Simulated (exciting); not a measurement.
The exciting input:

```xml
<input>
  <title>HgS</title>
  <structure speciespath="./" tshift="false">
    <crystal scale="1">
      <basevect>0.000000000000 5.273781528191 5.273781528191</basevect>
      <basevect>5.273781528191 0.000000000000 5.273781528191</basevect>
      <basevect>5.273781528191 5.273781528191 0.000000000000</basevect>
    </crystal>
    <species speciesfile="Hg.xml" rmt="2.3">
      <atom coord="0.000000000000 0.000000000000 0.000000000000"/>
    </species>
    <species speciesfile="S.xml" rmt="1.9">
      <atom coord="0.500000000000 0.500000000000 0.500000000000"/>
    </species>
  </structure>
  <groundstate do="fromscratch" ngridk="8 8 8" rgkmax="7.5" gmaxvr="14" lmaxapw="10" lmaxmat="10" lmaxvr="8" xctype="GGA_PBE_SOL" stype="Fermi Dirac" swidth="0.00183747" nempty="10" ValenceRelativity="iora*" epsengy="1e-05" epspot="1e-05" maxscl="60" outputlevel="high"/>
  <properties>
    <bandstructure>
      <plot1d>
        <path steps="80">
          <point coord="0 0 0" label="G"/>
          <point coord="0.5 0 0.5" label="X"/>
          <point coord="0.5 0.25 0.75" label="W"/>
          <point coord="0.375 0.375 0.75" label="K"/>
          <point coord="0 0 0" label="G"/>
          <point coord="0.5 0.5 0.5" label="L"/>
          <point coord="0.625 0.25 0.625" label="U"/>
          <point coord="0.5 0.25 0.75" label="W"/>
          <point coord="0.5 0.5 0.5" label="L"/>
          <point coord="0.375 0.375 0.75" label="K" breakafter="true"/>
          <point coord="0.625 0.25 0.625" label="U"/>
          <point coord="0.5 0 0.5" label="X"/>
        </path>
      </plot1d>
    </bandstructure>
    <dos nwdos="300" winddos="-0.6 0.5" inttype="tetra" ngrdos="100" nsmdos="2"/>
    <chargedensityplot>
      <plot3d>
        <box grid="20 20 20">
          <origin coord="0 0 0"/>
          <point coord="1 0 0"/>
          <point coord="0 1 0"/>
          <point coord="0 0 1"/>
        </box>
      </plot3d>
    </chargedensityplot>
    <elfplot>
      <plot3d>
        <box grid="20 20 20">
          <origin coord="0 0 0"/>
          <point coord="1 0 0"/>
          <point coord="0 1 0"/>
          <point coord="0 0 1"/>
        </box>
      </plot3d>
    </elfplot>
    <exccplot>
      <plot3d>
        <box grid="20 20 20">
          <origin coord="0 0 0"/>
          <point coord="1 0 0"/>
          <point coord="0 1 0"/>
          <point coord="0 0 1"/>
        </box>
      </plot3d>
    </exccplot>
  </properties>
</input>
```

System: rocksalt HgS, space group Fm-3m, 2 atoms in the primitive cell.

Level of theory: PBEsol, all-electron LAPW+lo, shipped species files, valence relativity iora*, no spin polarisation, no spin-orbit coupling, 8×8×8 k mesh, Fermi-Dirac smearing of 0.05 eV; code exciting.

What will the band structure and density of states look like? The path is Γ–X–W–K–Γ–L–U–W–L–K|U–X.

A metal: bands cross the Fermi level along this path. At L the nearest levels lie 4.86 eV below and 0.11 eV above the Fermi level. The density of states is about 0.76 per eV and cell at the Fermi level (mean within 0.1 eV) and changes fast nearby: within 0.3 eV it runs from 0.22 to 1.3 per eV and cell.

Spin-orbit coupling is left out, which matters for Hg. The usual form of HgS is cinnabar. Bands are joined in order of energy, so crossings between the computed points show as kinks or gaps.

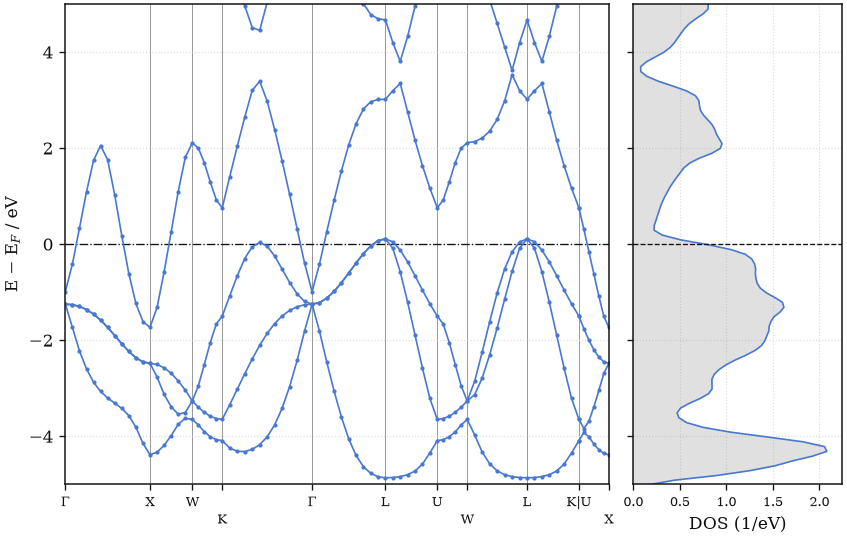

Band structure and density of states. Energies are counted from the Fermi level.

Run time: the PBEsol band structure behind this (2 atoms in its input) took 1.8 min of wall time on one thread of Arm Neoverse V1. The command was `OMP_NUM_THREADS=1 exciting_smp`. The host was shared with other jobs, which can slow a run.
